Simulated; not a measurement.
# Run report: HfO2, geometry relaxation (part 3 of 3)

HfO2 (P2₁/c, 12 atoms in the cell); DFT, PBEsol, plane waves, PAW, no spin polarisation; cutoff 420 eV, 4×4×4 k-mesh, Fermi–Dirac smearing of 0.02 eV. The structure derives from an entry of the Crystallography Open Database. The geometry comes from this level: PBE.

**File v_z.tsv**
```
# z_ang	v_es[eV]	v_tot[eV]
# format = dft-planar-average/11
# xc	pbesol
# density_cutoff_ev	1680
# datasets	Hf=:simpson_from_first_knot:soft:shift=-916684	O=:simpson_from_first_knot:soft:shift=-234619
# lattice	5.096131743	-0.000000000	-0.012906278
# lattice	-0.000000000	5.176616276	0.000000000
# lattice	-0.868170923	0.000000000	5.199591361
# sites	12
# site	72	1.231573127	0.222491231	1.078817860
# site	72	3.430473155	2.810799369	1.508071542
# site	72	2.996387694	4.954125045	4.107867222
# site	72	0.797487665	2.365816907	3.678613541
# site	8	1.862237442	3.924674247	2.489744126
# site	8	2.799808840	1.336366109	0.097145276
# site	8	2.365723379	1.251942029	2.696940957
# site	8	1.428151980	3.840250167	5.089539806
# site	8	0.066078501	1.744757726	1.772847518
# site	8	4.595967781	4.333065864	0.814041884
# site	8	4.161882320	3.431858550	3.413837564
# site	8	-0.368006961	0.843550412	4.372643199
0.000000	1.194821e1	9.620148e-1
0.146433	1.185079e1	8.108131e-1
0.292865	1.137278e1	1.992145e-1
0.439298	1.073042e1	-6.231557e-1
0.585730	9.985830e0	-1.595674e0
0.732163	9.030532e0	-2.870859e0
0.878595	8.008702e0	-4.255197e0
1.025028	7.212593e0	-5.388860e0
1.171460	6.718306e0	-6.137762e0
1.317893	6.470542e0	-6.472954e0
1.464326	6.718306e0	-6.137762e0
1.610758	7.212593e0	-5.388860e0
1.757191	8.008702e0	-4.255197e0
1.903623	9.030532e0	-2.870859e0
2.050056	9.985830e0	-1.595674e0
2.196488	1.073042e1	-6.231557e-1
2.342921	1.137278e1	1.992145e-1
2.489353	1.185079e1	8.108131e-1
2.635786	1.194821e1	9.620148e-1
2.782219	1.185079e1	8.108131e-1
2.928651	1.137278e1	1.992145e-1
3.075084	1.073042e1	-6.231557e-1
3.221516	9.985830e0	-1.595674e0
3.367949	9.030532e0	-2.870859e0
3.514381	8.008702e0	-4.255197e0
3.660814	7.212593e0	-5.388860e0
3.807246	6.718306e0	-6.137762e0
3.953679	6.470542e0	-6.472954e0
4.100112	6.718306e0	-6.137762e0
4.246544	7.212593e0	-5.388860e0
4.392977	8.008702e0	-4.255197e0
4.539409	9.030532e0	-2.870859e0
4.685842	9.985830e0	-1.595674e0
4.832274	1.073042e1	-6.231557e-1
4.978707	1.137278e1	1.992145e-1
5.125139	1.185079e1	8.108131e-1
```

**Trajectory as extended XYZ (Å, eV, eV/Å), 10 frames, from step=1 to step=10**
```
12
Lattice="5.1611 0.0000 -0.0158 0.0000 5.2119 0.0000 -0.8820 0.0000 5.2791" Properties=species:S:1:pos:R:3:forces:R:3 step=1 energy=-66901.04695 pressure_GPa=-7.13
Hf    1.2394    0.2235    1.0956   -0.0162   0.0537  -0.0374
Hf    3.4807    2.8295    1.5281    0.0162   0.0537   0.0374
Hf    3.0397    4.9884    4.1676    0.0162  -0.0537   0.0374
Hf    0.7984    2.3824    3.7352   -0.0162  -0.0537  -0.0374
O     1.8978    3.9465    2.5091    0.0796  -0.0008  -0.0062
O     2.8223    1.3405    0.1147   -0.0796  -0.0008   0.0062
O     2.3813    1.2654    2.7542   -0.0796   0.0008   0.0062
O     1.4568    3.8714    5.1486    0.0796   0.0008  -0.0062
O     0.0391    1.7127    1.8385    0.0168   0.0210   0.0562
O     4.6810    4.3186    0.7852   -0.0168   0.0210  -0.0562
O     4.2400    3.4992    3.4248   -0.0168  -0.0210  -0.0562
O    -0.4019    0.8933    4.4781    0.0168  -0.0210   0.0562
12
Lattice="5.0878 0.0000 -0.0146 0.0000 5.1578 0.0000 -0.8685 0.0000 5.2009" Properties=species:S:1:pos:R:3:forces:R:3 step=2 energy=-66901.16499 pressure_GPa=2.08
Hf    1.2298    0.2240    1.0808   -0.0649  -0.0086   0.0144
Hf    3.4238    2.8028    1.5051    0.0649  -0.0086  -0.0144
Hf    2.9895    4.9338    4.1055    0.0649   0.0086  -0.0144
Hf    0.7956    2.3549    3.6812   -0.0649   0.0086   0.0144
O     1.8614    3.9046    2.4767   -0.0013   0.0131   0.0578
O     2.7922    1.3257    0.1091    0.0013   0.0131  -0.0578
O     2.3580    1.2532    2.7095    0.0013  -0.0131  -0.0578
O     1.4272    3.8321    5.0772   -0.0013  -0.0131   0.0578
O     0.0386    1.6988    1.8070    0.0414   0.0021  -0.0350
O     4.6150    4.2777    0.7788   -0.0414   0.0021   0.0350
O     4.1808    3.4589    3.3793   -0.0414  -0.0021   0.0350
O    -0.3957    0.8800    4.4074    0.0414  -0.0021  -0.0350
12
Lattice="5.1051 0.0000 -0.0199 0.0000 5.1623 0.0000 -0.8767 0.0000 5.2258" Properties=species:S:1:pos:R:3:forces:R:3 step=3 energy=-66901.16711 pressure_GPa=0.00
Hf    1.2301    0.2225    1.0833    0.0101  -0.0056   0.0137
Hf    3.4366    2.8037    1.5098   -0.0101  -0.0056  -0.0137
Hf    2.9983    4.9398    4.1227   -0.0101   0.0056  -0.0137
Hf    0.7918    2.3586    3.6962    0.0101   0.0056   0.0137
O     1.8699    3.9086    2.4875   -0.0257   0.0120   0.0202
O     2.7968    1.3274    0.1055    0.0257   0.0120  -0.0202
O     2.3585    1.2538    2.7184    0.0257  -0.0120  -0.0202
O     1.4316    3.8349    5.1004   -0.0257  -0.0120   0.0202
O     0.0416    1.7027    1.8135   -0.0227   0.0218  -0.0119
O     4.6252    4.2838    0.7795    0.0227   0.0218   0.0119
O     4.1868    3.4597    3.3924    0.0227  -0.0218   0.0119
O    -0.3968    0.8785    4.4264   -0.0227  -0.0218  -0.0119
12
Lattice="5.1011 0.0000 -0.0162 0.0000 5.1696 0.0000 -0.8723 0.0000 5.2159" Properties=species:S:1:pos:R:3:forces:R:3 step=4 energy=-66901.16993 pressure_GPa=-0.06
Hf    1.2324    0.2231    1.0812   -0.0341  -0.0123  -0.0061
Hf    3.4326    2.8079    1.5106    0.0341  -0.0123   0.0061
Hf    2.9964    4.9464    4.1185    0.0341   0.0123   0.0061
Hf    0.7962    2.3616    3.6892   -0.0341   0.0123  -0.0061
O     1.8669    3.9175    2.4951   -0.0233   0.0021  -0.0213
O     2.7980    1.3328    0.0966    0.0233   0.0021   0.0213
O     2.3619    1.2520    2.7046    0.0233  -0.0021   0.0213
O     1.4308    3.8368    5.1031   -0.0233  -0.0021  -0.0213
O     0.0518    1.7205    1.7949   -0.0140   0.0297   0.0085
O     4.6131    4.3053    0.7969    0.0140   0.0297  -0.0085
O     4.1770    3.4490    3.4048    0.0140  -0.0297  -0.0085
O    -0.3843    0.8643    4.4029   -0.0140  -0.0297   0.0085
12
Lattice="5.1045 0.0000 -0.0139 0.0000 5.1766 0.0000 -0.8706 0.0000 5.2027" Properties=species:S:1:pos:R:3:forces:R:3 step=5 energy=-66901.17076 pressure_GPa=-0.13
Hf    1.2323    0.2248    1.0803    0.0178  -0.0325  -0.0122
Hf    3.4369    2.8131    1.5071   -0.0178  -0.0325   0.0122
Hf    3.0016    4.9518    4.1084   -0.0178   0.0325   0.0122
Hf    0.7969    2.3635    3.6817    0.0178   0.0325  -0.0122
O     1.8665    3.9218    2.4907    0.0081   0.0312  -0.0161
O     2.8027    1.3335    0.0967   -0.0081   0.0312   0.0161
O     2.3674    1.2548    2.6981   -0.0081  -0.0312   0.0161
O     1.4311    3.8432    5.0920    0.0081  -0.0312  -0.0161
O     0.0580    1.7342    1.7819    0.0039   0.0115   0.0063
O     4.6112    4.3225    0.8055   -0.0039   0.0115  -0.0063
O     4.1759    3.4424    3.4068   -0.0039  -0.0115  -0.0063
O    -0.3773    0.8541    4.3833    0.0039  -0.0115   0.0063
12
Lattice="5.0990 0.0000 -0.0140 0.0000 5.1761 0.0000 -0.8698 0.0000 5.2046" Properties=species:S:1:pos:R:3:forces:R:3 step=6 energy=-66901.17196 pressure_GPa=-0.00
Hf    1.2319    0.2233    1.0794    0.0017  -0.0094   0.0018
Hf    3.4322    2.8114    1.5089   -0.0017  -0.0094  -0.0018
Hf    2.9973    4.9527    4.1112   -0.0017   0.0094  -0.0018
Hf    0.7970    2.3647    3.6817    0.0017   0.0094   0.0018
O     1.8631    3.9238    2.4904    0.0027   0.0012   0.0016
O     2.8009    1.3358    0.0979   -0.0027   0.0012  -0.0016
O     2.3660    1.2523    2.7002   -0.0027  -0.0012  -0.0016
O     1.4282    3.8403    5.0927    0.0027  -0.0012   0.0016
O     0.0634    1.7407    1.7777   -0.0043   0.0047   0.0029
O     4.6006    4.3287    0.8106    0.0043   0.0047  -0.0029
O     4.1657    3.4354    3.4129    0.0043  -0.0047  -0.0029
O    -0.3715    0.8473    4.3800   -0.0043  -0.0047   0.0029
12
Lattice="5.0994 0.0000 -0.0139 0.0000 5.1765 0.0000 -0.8698 0.0000 5.2034" Properties=species:S:1:pos:R:3:forces:R:3 step=7 energy=-66901.17202 pressure_GPa=-0.00
Hf    1.2320    0.2225    1.0793   -0.0016   0.0013  -0.0008
Hf    3.4326    2.8108    1.5085    0.0016   0.0013   0.0008
Hf    2.9977    4.9540    4.1101    0.0016  -0.0013   0.0008
Hf    0.7971    2.3657    3.6810   -0.0016  -0.0013  -0.0008
O     1.8639    3.9241    2.4903   -0.0008   0.0011   0.0004
O     2.8006    1.3358    0.0975    0.0008   0.0011  -0.0004
O     2.3658    1.2525    2.6992    0.0008  -0.0011  -0.0004
O     1.4290    3.8407    5.0920   -0.0008  -0.0011   0.0004
O     0.0636    1.7415    1.7768    0.0007  -0.0003   0.0004
O     4.6009    4.3298    0.8109   -0.0007  -0.0003  -0.0004
O     4.1661    3.4350    3.4126   -0.0007   0.0003  -0.0004
O    -0.3713    0.8468    4.3785    0.0007   0.0003   0.0004
12
Lattice="5.0994 0.0000 -0.0139 0.0000 5.1765 0.0000 -0.8698 0.0000 5.2034" Properties=species:S:1:pos:R:3:forces:R:3 step=8 energy=-66901.15191 pressure_GPa=-0.26
Hf    1.2320    0.2225    1.0793   -0.0031   0.0013  -0.0006
Hf    3.4326    2.8108    1.5085    0.0031   0.0013   0.0006
Hf    2.9977    4.9540    4.1101    0.0031  -0.0013   0.0006
Hf    0.7971    2.3657    3.6810   -0.0031  -0.0013  -0.0006
O     1.8639    3.9241    2.4903   -0.0011   0.0014  -0.0003
O     2.8006    1.3358    0.0975    0.0011   0.0014   0.0003
O     2.3658    1.2525    2.6992    0.0011  -0.0014   0.0003
O     1.4290    3.8407    5.0920   -0.0011  -0.0014  -0.0003
O     0.0636    1.7415    1.7768    0.0006  -0.0003   0.0001
O     4.6009    4.3298    0.8109   -0.0006  -0.0003  -0.0001
O     4.1661    3.4350    3.4126   -0.0006   0.0003  -0.0001
O    -0.3713    0.8468    4.3785    0.0006   0.0003   0.0001
12
Lattice="5.0961 0.0000 -0.0129 0.0000 5.1766 0.0000 -0.8682 0.0000 5.1996" Properties=species:S:1:pos:R:3:forces:R:3 step=9 energy=-66901.15304 pressure_GPa=0.00
Hf    1.2316    0.2225    1.0788    0.0017  -0.0011   0.0012
Hf    3.4305    2.8108    1.5081   -0.0017  -0.0011  -0.0012
Hf    2.9964    4.9541    4.1079   -0.0017   0.0011  -0.0012
Hf    0.7975    2.3658    3.6786    0.0017   0.0011   0.0012
O     1.8622    3.9247    2.4897   -0.0013  -0.0002  -0.0003
O     2.7998    1.3364    0.0971    0.0013  -0.0002   0.0003
O     2.3657    1.2519    2.6969    0.0013   0.0002   0.0003
O     1.4282    3.8403    5.0895   -0.0013   0.0002  -0.0003
O     0.0661    1.7448    1.7728   -0.0004   0.0003  -0.0014
O     4.5960    4.3331    0.8140    0.0004   0.0003   0.0014
O     4.1619    3.4319    3.4138    0.0004  -0.0003   0.0014
O    -0.3680    0.8436    4.3726   -0.0004  -0.0003  -0.0014
12
Lattice="5.0961 0.0000 -0.0129 0.0000 5.1766 0.0000 -0.8682 0.0000 5.1996" Properties=species:S:1:pos:R:3:forces:R:3 step=10 energy=-66901.15210 pressure_GPa=-0.01
Hf    1.2316    0.2225    1.0788    0.0015  -0.0012   0.0012
Hf    3.4305    2.8108    1.5081   -0.0015  -0.0012  -0.0012
Hf    2.9964    4.9541    4.1079   -0.0015   0.0012  -0.0012
Hf    0.7975    2.3658    3.6786    0.0015   0.0012   0.0012
O     1.8622    3.9247    2.4897   -0.0013  -0.0001  -0.0004
O     2.7998    1.3364    0.0971    0.0013  -0.0001   0.0004
O     2.3657    1.2519    2.6969    0.0013   0.0001   0.0004
O     1.4282    3.8403    5.0895   -0.0013   0.0001  -0.0004
O     0.0661    1.7448    1.7728   -0.0005   0.0003  -0.0014
O     4.5960    4.3331    0.8140    0.0005   0.0003   0.0014
O     4.1619    3.4319    3.4138    0.0005  -0.0003   0.0014
O    -0.3680    0.8436    4.3726   -0.0005  -0.0003  -0.0014
```

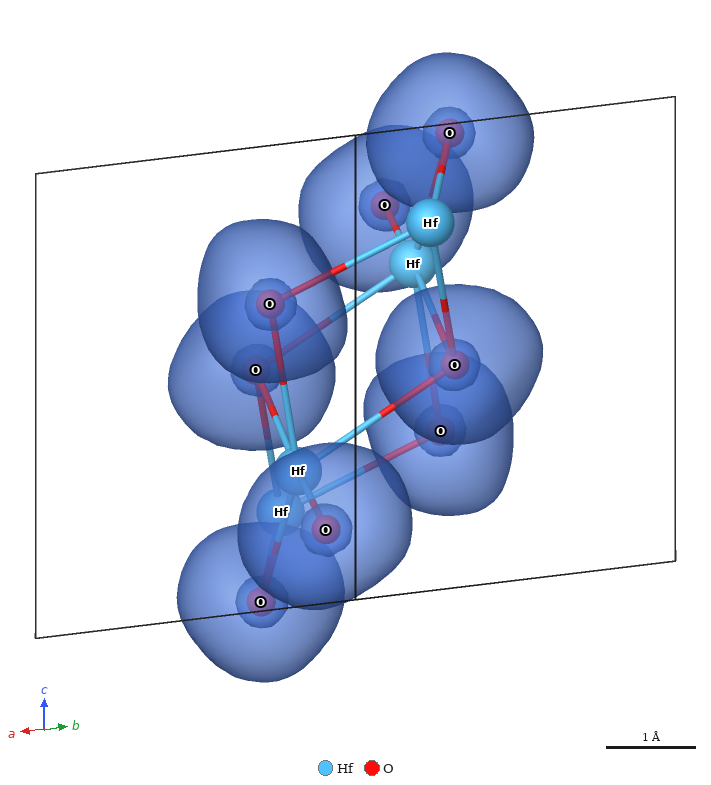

Figure 1. Isosurface of the ELF at 0.6 (blue), seen along [110]. Only the valence region is drawn (cores and ρ < 0.01 e/Å³ removed). Sticks mark near contacts. The outline is the cell set on symmetry axes. Profiles from the grid: Hf–O (2.04 Å): the ELF peaks at about 0.85 in the valence shell of O, 0.6 Å from its nucleus, and drops to about 0.20 between the two atoms. Hf–O (2.13 Å): the ELF peaks at about 0.85 in the valence shell of O, 0.6 Å from its nucleus, and drops to about 0.20 between the two atoms. The plotted fields are those of the smooth pseudo-waves, so they aren't physical inside the PAW spheres.

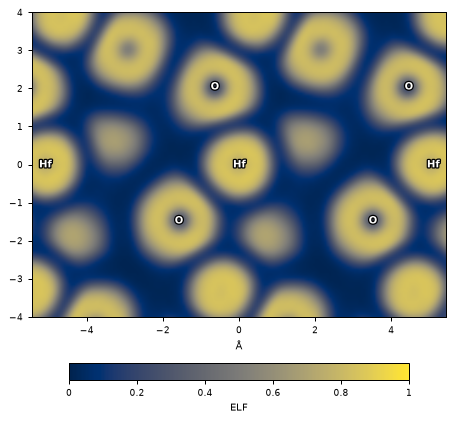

Figure 2. ELF on the (011) plane of the conventional cell. The section cuts through Hf and O sites. Hf–O (2.14 Å): the ELF peaks at about 0.85 in the valence shell of O, 0.6 Å from its nucleus, and drops to about 0.20 between the two atoms. The strong features right at Hf lie inside the PAW spheres (semicore, d or f shells) and say nothing about bonding.

This output came from the following input.

**Input file**
```yaml
crystal:
  lattice:
    - [5.1611202091, 0.0, -0.0157983871]
    - [0.0, 5.2118854383, 0.0]
    - [-0.8819917863, 0.0, 5.2790827545]
  atoms:
    - { symbol: Hf, position: [0.275747076, 0.0428879732, 0.2083688982] }
    - { symbol: Hf, position: [0.724252924, 0.5428879732, 0.2916311018] }
    - { symbol: Hf, position: [0.724252924, 0.9571120268, 0.7916311018] }
    - { symbol: Hf, position: [0.275747076, 0.4571120268, 0.7083688982] }
    - { symbol: O, position: [0.4491660078, 0.7572064153, 0.476627935] }
    - { symbol: O, position: [0.5508339922, 0.2572064153, 0.023372065] }
    - { symbol: O, position: [0.5508339922, 0.2427935847, 0.523372065] }
    - { symbol: O, position: [0.4491660078, 0.7427935847, 0.976627935] }
    - { symbol: O, position: [0.0671258159, 0.3286094433, 0.3484650268] }
    - { symbol: O, position: [0.9328741841, 0.8286094433, 0.1515349732] }
    - { symbol: O, position: [0.9328741841, 0.6713905567, 0.6515349732] }
    - { symbol: O, position: [0.0671258159, 0.1713905567, 0.8484650268] }
kpoints:
  mp_grid: { grid: [4, 4, 4] }
hamiltonian:
  xc: pbesol
scf:
  occupations: { method: fermi_dirac, width: 0.02 }
relax:
  f_tol: 0.005
  cell: {}
output:
  write_density: true
  write_potential: true
  elf: true
  volumetric_format: npy
```

Run as:
```bash
dft run input.yaml --threads 8 --pin off --max-ram 20275MiB --backend cpu --events-out ev --progress --plain --runs-dir out
```

**Key numbers**

- outcome: converged
- space group (tolerance 0.01 Å): P2₁/c (14)
- electrons treated: 152
- free energy: −66901.1521 eV
- Fermi energy: 16.154 eV
- gap on the k-point mesh: 3.97 eV
- pressure: −0.01 GPa
- final volume: 137.11 Å³
- largest force (length of the vector) at the end: 0.002 eV/Å
- final cell: a = 5.096 Å, b = 5.177 Å, c = 5.272 Å, α = 90.00°, β = 99.62°, γ = 90.00°
- hardware: 8 threads of Arm Neoverse V2, 24 GiB of memory available, shared host
- wall time: 30 s (CPU time 3.8 min)
- peak memory: 1 GiB

Spin–orbit coupling is left out, which matters for Hf.
